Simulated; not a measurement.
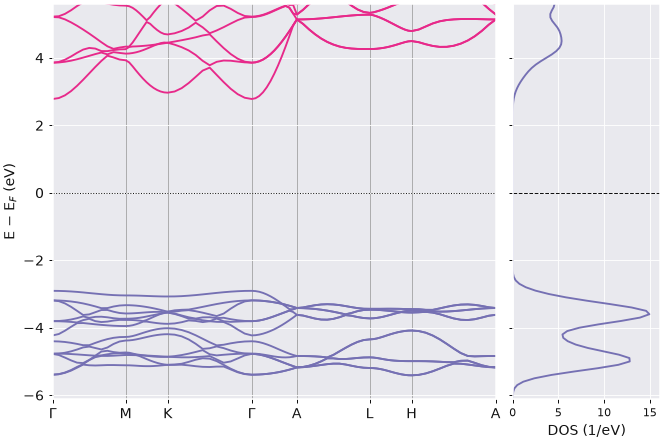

Band structure and density of states. Energies are counted from the Fermi level. The path runs straight from each named point to the next. The DOS curve is built from the levels of the k mesh with Gaussians 0.55 eV wide, which also blur the band edges; ripples of that width can come from the mesh.

This input was run:

```yaml
crystal:
  lattice:
    - [4.455390466, 0.0, 0.0]
    - [-2.227695233, 3.8584813274, 0.0]
    - [0.0, 0.0, 6.21667]
  atoms:
    - { symbol: Ba, position: [0.6666666667, 0.3333333333, 0.75] }
    - { symbol: Ba, position: [0.3333333333, 0.6666666667, 0.25] }
    - { symbol: F, position: [0.3333333333, 0.6666666667, 0.75] }
    - { symbol: F, position: [0.6666666667, 0.3333333333, 0.25] }
    - { symbol: F, position: [0.0, 0.0, 0.0] }
    - { symbol: F, position: [0.0, 0.0, 0.5] }
kpoints:
  mp_grid: { grid: [7, 7, 5] }
  band_path:
    path:
      - [0.0, 0.0, 0.0]
      - [0.5, 0.0, 0.0]
      - [0.3333333333, 0.3333333333, 0.0]
      - [0.0, 0.0, 0.0]
      - [0.0, 0.0, 0.5]
      - [0.5, 0.0, 0.5]
      - [0.3333333333, 0.3333333333, 0.5]
      - [0.0, 0.0, 0.5]
    npoints: 12
scf:
  occupations: { method: fermi_dirac, width: 0.05 }
hamiltonian:
  xc: lda
  pseudopotentials: { kind: all_electron, lapw: { basis_error: 0.002 } }
output:
  forces: true
  stress: true
  eigenvalues: true
```

System: BaF₂, space group P6_3/mmc (No. 194), 6 atoms in the cell.

Level of theory: LDA, all-electron LAPW, no spin polarisation, no spin-orbit coupling, 7×7×5 k mesh.

**What does the band structure say about the gap?**

The bands leave a gap. The gap along this path is 5.69 eV and direct: both edges lie at Γ.

**What are the direct gaps at L, K and M?**

The direct gaps are 7.70 eV at L, 6.04 eV at K and 6.97 eV at M.

**How many bands meet at the valence-band top?**

The top valence level at Γ is a single band, not degenerate (spin aside).

Spin-orbit coupling is left out, which matters for Ba. LDA, GGA and most meta-GGA functionals understate gaps. The cell is at −8 GPa in this functional. The usual form of BaF2 is fluorite.

The LDA band structure behind this (6 atoms in its input) took 17 s of wall time on 4 threads of Arm Neoverse V2, with a peak memory of 0.45 GiB. Launch command: `dft run input.yaml --threads 4 --pin off --max-ram 12288MiB --backend cpu --events-out ev --progress --plain --runs-dir out`. The host was shared, so the time is rough. The program was a development build.
